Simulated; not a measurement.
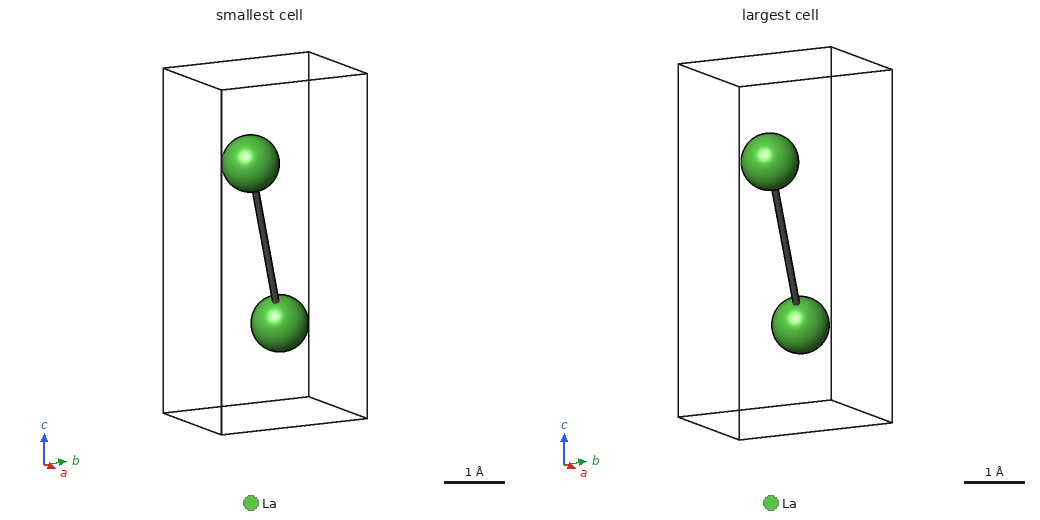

La, hexagonal close-packed (Mg type), space group P6₃/mmc (No. 194), relaxed (cell and atoms, zero pressure) with four choices of dispersion term on top of PBEsol; the smallest and the largest of the relaxed conventional cells are drawn to one scale (sticks follow a distance rule). The start was a structure as deposited in the Crystallography Open Database. This isn't the form of La at room conditions, which is double hcp.

Alike in all runs: unnamed code; functional PBEsol; potentials built-in PAW; cutoff 420 eV; k mesh 8 × 8 × 5 on the run's cell of 2 atoms; occupations fermi-dirac, width 0.05 eV; no spin polarisation; no spin-orbit coupling. All runs are metallic.

```tsv
level	volume (Å³/atom)	a (Å)	c (Å)
D4	33.45	3.618	5.902
none	34.77	3.681	5.926
D3(BJ)	?	?	?
D3(BJ)-ATM	31.28	3.527	5.809
```

Q: What does D3(BJ) give?

A: Volume 30.87 Å³/atom; a 3.510 Å; c 5.787 Å. That is the smallest volume of all.

Q: Order the levels by the relaxed volume, smallest first.

A: D3(BJ) (30.87 Å³/atom), D3(BJ)-ATM (31.28 Å³/atom), D4 (33.45 Å³/atom), none (34.77 Å³/atom). Rows within a few tenths of a per cent can't be told apart.

Caveat: the plane-wave basis is chosen anew once the cell has moved, so the energies of steps on either side of that aren't comparable; the relaxed volumes lie -16 to -6 % from the starting cell; pairwise dispersion terms can overbind metals strongly.

Cost: 4 timed runs behind this (inputs of 2 atoms) needed 4.8 to 7.2 s of wall time each, on 2 threads of Arm Neoverse V2. Among them: PBEsol cell relaxation, 4.8 s; PBEsol+D3(BJ) cell relaxation, 7 s; PBEsol+D4 cell relaxation, 7.1 s. This isn't a like-for-like benchmark. The hosts were shared with other jobs. The program was a development build.
